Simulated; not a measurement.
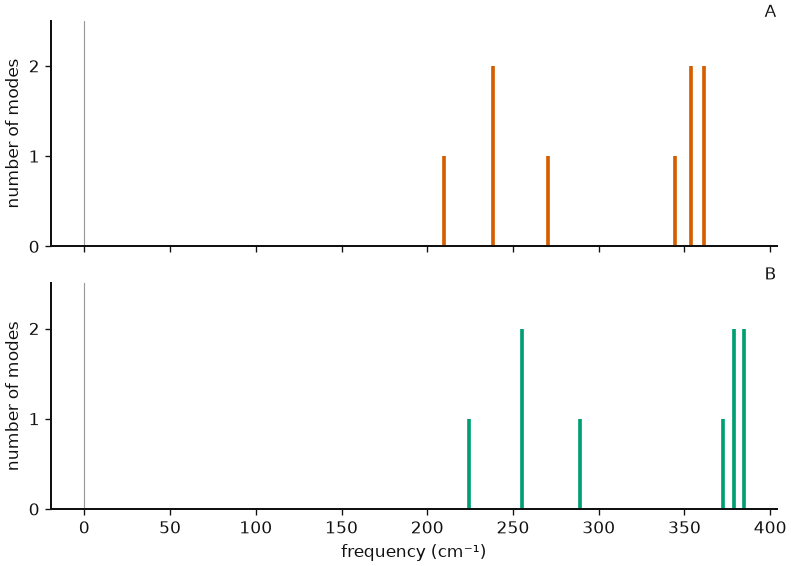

The figure compares two calculations of the zone-centre optical phonon frequencies (the three acoustic modes are left out). The first is for TiAl₃, space group I4/mmm (No. 139).

The given structure:
```cif
data_structure
_symmetry_space_group_name_H-M 'P 1'
_symmetry_Int_Tables_number 1
_cell_length_a 4.9411
_cell_length_b 4.9411
_cell_length_c 4.9411
_cell_angle_alpha 135.480
_cell_angle_beta 135.480
_cell_angle_gamma 64.786
_cell_volume 58.47
loop_
_atom_site_label
_atom_site_type_symbol
_atom_site_fract_x
_atom_site_fract_y
_atom_site_fract_z
_atom_site_occupancy
Ti1 Ti 0.00000 0.00000 0.00000 1
Al1 Al 0.50000 0.50000 0.00000 1
Al2 Al 0.75000 0.25000 0.50000 1
Al3 Al 0.25000 0.75000 0.50000 1
```

How it was computed, with an electronic-structure code: harmonic phonon frequencies at the zone centre with atoms at rest in the given cell, without the long-range term of polar modes, the three translations left out, imaginary frequencies are negative; plane waves with PAW datasets, Γ-centred k mesh. Level: PBE, no spin polarisation.

- wave cutoff: 420 eV
- k mesh: 16×16×16
- occupations: Fermi–Dirac
- smearing width: 0.15 eV
- pressure: 11 GPa
- phonon method: linear response

In the second, the cell is expanded by 4.5 % in volume, to 15.28 Å³/atom, with shape and atoms relaxed (pressure 5 GPa against 11).

### Which of A and B is the second calculation, and what did the change do?

A. The highest mode falls from 384.5 to 361.6 cm⁻¹ (−6.0 %) and the lowest optical mode falls from 224.5 to 209.6 cm⁻¹ (−6.6 %). The shift of the highest mode amounts to a Grüneisen parameter of 1.39.

For both, limits of the calculation: metal sensitive to the k mesh.

Cost: of two timed runs behind this (PBE phonon), the shorter needed 4.4 min of wall time and the longer 4.7 min, on one thread of Intel Xeon Platinum 8488C (Sapphire Rapids). Launch command: `dft run input.yaml --threads 1 --pin off --max-ram 3072MiB --backend cpu --events-out ev --progress --plain --runs-dir out`. The hosts were shared with other jobs. The program was a development build.
